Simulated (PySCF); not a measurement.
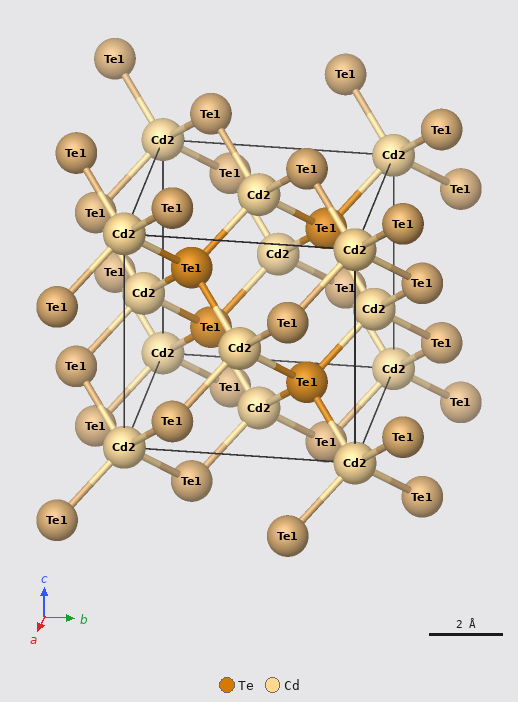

The input geometry (ball-and-stick view of the cell 4 times as large as that of the calculation, set on its symmetry axes, seen at an oblique angle; neighbours outside the cell are drawn fainter; atoms are numbered from 1 in the order of the input). An atom can appear more than once, as a periodic image.

## Run report: CdTe, single-point calculation

The run: single-point calculation of CdTe (2 atoms in the cell). Method and program: Kohn-Sham DFT of a periodic cell in Gaussian orbitals, PBEsol, DZVP-MOLOPT-SR/GTH-PBE, no spin polarisation (PySCF 2.14.0).

The structure derives from an entry of the Crystallography Open Database. Its volume is 1.04 times that of the source entry. It belongs to a series of runs on one base structure; here: volume scaled by 1.04.

## The input
```python
import json
import numpy as np
from pyscf.pbc import gto, scf, dft, df

cell = gto.Cell()
cell.basis = {'Cd': 'DZVP-MOLOPT-SR-GTH-q12', 'Te': 'DZVP-MOLOPT-SR-GTH-q6'}
cell.pseudo = {'Cd': 'GTH-PBE-q12', 'Te': 'GTH-PBE-q6'}
cell.fromfile('CdTe.cif')
cell.ke_cutoff = 78  # hartree
cell.exp_to_discard = 0.02
cell.precision = 1e-08
cell.space_group_symmetry = True
cell.symmorphic = False
cell.max_memory = 5880  # MB
cell.verbose = 4
cell.build()

res = {}
kpts = cell.make_kpts([4, 4, 4], space_group_symmetry=True, time_reversal_symmetry=True)
cell.space_group_symmetry = False  # the mesh holds the operations; no search on the supercells of the integral code
mf = dft.KRKS(cell, kpts, xc='pbesol')
mf = mf.multigrid_numint()
mf = mf.smearing(sigma=0.00183747, method='fermi')  # hartree
mf.conv_tol = 1e-07
mf.max_cycle = 60

mf.kernel()
res.update(converged=bool(mf.converged), e_tot=mf.e_tot, nelec=cell.nelectron, nao=cell.nao, mesh=list(map(int, cell.mesh)), a=cell.lattice_vectors().tolist(), coords=cell.atom_coords().tolist(),
           mo_energy=[np.real(x).tolist() for x in mf.mo_energy], mo_occ=[np.real(x).tolist() for x in mf.mo_occ])
res.update(e_free=mf.e_free, e_zero=mf.e_zero)
res.update(kpts=kpts.kpts_scaled_ibz.tolist(), weights=kpts.weights_ibz.tolist())
res['parts'] = {k: float(np.real(v)) for k, v in mf.scf_summary.items() if np.isscalar(v)}
json.dump(res, open('results.json', 'w'))
if not mf.converged:
    raise SystemExit('SCF not converged')

print('levels (eV)')
for i, kp in enumerate(res['kpts'][:40]):
    print('k %7.4f %7.4f %7.4f  ' % tuple(kp), ' '.join('%.3f' % (x * 27.211386) for x in res['mo_energy'][i][:14]))

mf = mf.to_khf()  # unfold to the whole mesh
kpts = mf.kpts
# Mulliken populations
dm, s = np.asarray(mf.make_rdm1()), np.asarray(mf.get_ovlp())
sites = cell.aoslice_by_atom()[:, 2:]
tot = np.einsum('kij,kji->i', dm, s).real / len(kpts)
res['mulliken'] = [cell.atom_charge(i) - tot[a0:a1].sum() for i, (a0, a1) in enumerate(sites)]
print('Mulliken charges', np.round(res['mulliken'], 5))
res['done'] = True
json.dump(res, open('results.json', 'w'))
```

## File CdTe.cif
```
data_CdTe
_cell_length_a 4.59220018
_cell_length_b 4.59220018
_cell_length_c 4.59220018
_cell_angle_alpha 60.00000000
_cell_angle_beta 60.00000000
_cell_angle_gamma 60.00000000
_space_group_name_H-M_alt 'P1'
_space_group_name_Hall 'P 1'
_space_group_IT_number 1
loop_
_space_group_symop_operation_xyz
'x,y,z'
loop_
_atom_site_label
_atom_site_type_symbol
_atom_site_symmetry_multiplicity
_atom_site_Wyckoff_symbol
_atom_site_fract_x
_atom_site_fract_y
_atom_site_fract_z
_atom_site_occupancy
Te1 Te 1 a 0.7500000000 0.7500000000 0.7500000000 1
Cd1 Cd 1 a 0.0000000000 0.0000000000 0.0000000000 1
```

Run as:
```bash
OMP_NUM_THREADS=4 python -u run.py > log
```

## Log
```
Discarded 0 diffused primitive functions, 0 contracted functions
time reversal: True
k-points in IBZ                         weights
  0:  0.000000,  0.000000,  0.000000    1/64
  1:  0.500000,  0.500000,  0.000000    3/64
  2:  0.500000,  0.500000,  0.500000    4/64
  3:  0.750000,  0.500000,  0.250000    6/64
  4:  0.750000,  0.750000,  0.000000    6/64
  5:  0.750000,  0.750000,  0.250000    24/64
  6:  0.750000,  0.750000,  0.500000    12/64
  7:  0.750000,  0.750000,  0.750000    8/64

******** <class 'pyscf.pbc.scf.smearing.SmearingKsymAdaptedKRKS'> ********
method = SmearingKsymAdaptedKRKS
initial guess = minao
damping factor = 0
level_shift factor = 0
DIIS = <class 'pyscf.scf.diis.CDIIS'>
diis_start_cycle = 1
diis_space = 8
diis_damp = 0
SCF conv_tol = 1e-07
SCF conv_tol_grad = None
SCF max_cycles = 60
direct_scf = True
direct_scf_tol = 1e-13

******** PBC SCF flags ********
N kpts (BZ) = 64
N kpts (IBZ) = 8
Exchange divergence treatment (exxdiv) = ewald
    madelung (= occupied orbital energy shift) = 0.09339671643269482
    Total energy shift due to Ewald probe charge = -1/2 * Nelec*madelung = -0.840570447894
DF object = <pyscf.pbc.df.fft.FFTDF object>
XC functionals = pbesol
small_rho_cutoff = 0
Uniform grid, mesh = [37 37 37]
Set gradient conv threshold to 0.000316228
nelec by numeric integration = 18.00000000000013
init E= -54.1768844434935
    sigma = 0.00183747  Optimized mu = 0.215894906731  entropy = 0.00171796301854
nelec by numeric integration = 18.000000000014158
    Total E(T) = -54.1496817637984  Free energy = -54.1496849205039  E0 = -54.1496833421511
cycle= 1 E= -54.1496817637984  delta_E= 0.0272  |g|= 0.216  |ddm|= 6.76
    sigma = 0.00183747  Optimized mu = 0.19781179359  entropy = 0.00119442330305
nelec by numeric integration = 18.000000000012538
    Total E(T) = -54.1515416377921  Free energy = -54.1515438325091  E0 = -54.1515427351506
cycle= 2 E= -54.1515416377921  delta_E= -0.00186  |g|= 0.18  |ddm|= 2.12
    sigma = 0.00183747  Optimized mu = 0.201907407885  entropy = 0.000762299858251
nelec by numeric integration = 18.000000000014357
    Total E(T) = -54.1542162611793  Free energy = -54.1542176618824  E0 = -54.1542169615309
cycle= 3 E= -54.1542162611793  delta_E= -0.00267  |g|= 0.0259  |ddm|= 0.967
    sigma = 0.00183747  Optimized mu = 0.203055124423  entropy = 0.00103216385189
nelec by numeric integration = 18.00000000001439
    Total E(T) = -54.1542788937268  Free energy = -54.1542807902969  E0 = -54.1542798420119
cycle= 4 E= -54.1542788937268  delta_E= -6.26e-05  |g|= 0.00221  |ddm|=  0.1
    sigma = 0.00183747  Optimized mu = 0.203071413669  entropy = 0.00101274718002
nelec by numeric integration = 18.000000000014385
    Total E(T) = -54.1542793394332  Free energy = -54.1542812003258  E0 = -54.1542802698795
cycle= 5 E= -54.1542793394332  delta_E= -4.46e-07  |g|= 7.25e-05  |ddm|= 0.00626
    sigma = 0.00183747  Optimized mu = 0.203066597398  entropy = 0.00101360883702
nelec by numeric integration = 18.00000000001438
    Total E(T) = -54.1542793384734  Free energy = -54.1542812009492  E0 = -54.1542802697113
cycle= 6 E= -54.1542793384734  delta_E= 9.6e-10  |g|= 1.96e-06  |ddm|= 0.000226
    sigma = 0.00183747  Optimized mu = 0.203066350557  entropy = 0.00101357868993
nelec by numeric integration = 18.000000000014374
    Total E(T) = -54.1542793385255  Free energy = -54.1542812009459  E0 = -54.1542802697357
Extra cycle  E= -54.1542793385255  delta_E= -5.21e-11  |g|= 1.81e-06  |ddm|= 1.53e-05
converged SCF energy = -54.1542793385255
levels (eV)
k  0.0000  0.0000  0.0000   -6.001 -3.083 -3.083 -3.083 -2.816 -2.816 5.163 5.163 5.163 5.834 9.674 9.674 9.674 14.747
k  0.5000  0.5000  0.0000   -5.468 -2.925 -2.913 -2.913 -2.779 -2.331 0.756 3.234 3.234 7.565 7.721 14.349 14.582 14.582
k  0.5000  0.5000  0.5000   -5.594 -3.018 -3.018 -2.804 -2.804 -2.465 0.626 4.357 4.357 6.887 10.264 10.264 12.364 14.736
k  0.7500  0.5000  0.2500   -5.471 -2.956 -2.950 -2.846 -2.811 -2.243 0.878 2.760 2.869 9.569 9.741 10.706 11.459 15.172
k  0.7500  0.7500  0.0000   -5.733 -3.003 -3.003 -2.924 -2.797 -2.793 2.412 4.028 4.028 8.113 8.370 11.708 11.708 12.112
k  0.7500  0.7500  0.2500   -5.533 -2.983 -2.964 -2.858 -2.795 -2.414 0.985 3.001 3.732 8.050 9.698 11.365 11.961 14.496
k  0.7500  0.7500  0.5000   -5.599 -3.000 -2.998 -2.822 -2.822 -2.547 1.356 2.930 4.319 8.304 10.454 10.823 11.002 13.321
k  0.7500  0.7500  0.7500   -5.799 -3.046 -3.046 -2.886 -2.815 -2.815 2.347 4.712 4.712 7.091 10.258 10.258 10.664 13.829
Mulliken charges [ 0.20736 -0.20736]
```

## Key numbers

| quantity | value |
| --- | --- |
| outcome | converged |
| space group (tolerance 0.01 Å) | F-43m (216) |
| electrons treated | 18 |
| free energy | −1473.6131 eV |
| total energy | −1473.6130 eV |
| Fermi energy | 5.526 eV |
| gap on the k-point mesh | 0.67 eV |
| hardware | 4 threads of Intel Xeon @ 2.50GHz (Skylake/Cascade Lake), 189 GiB of memory available, shared host |
| wall time | 5.3 min (CPU time 19 min) |
| peak memory | 1.2 GiB |
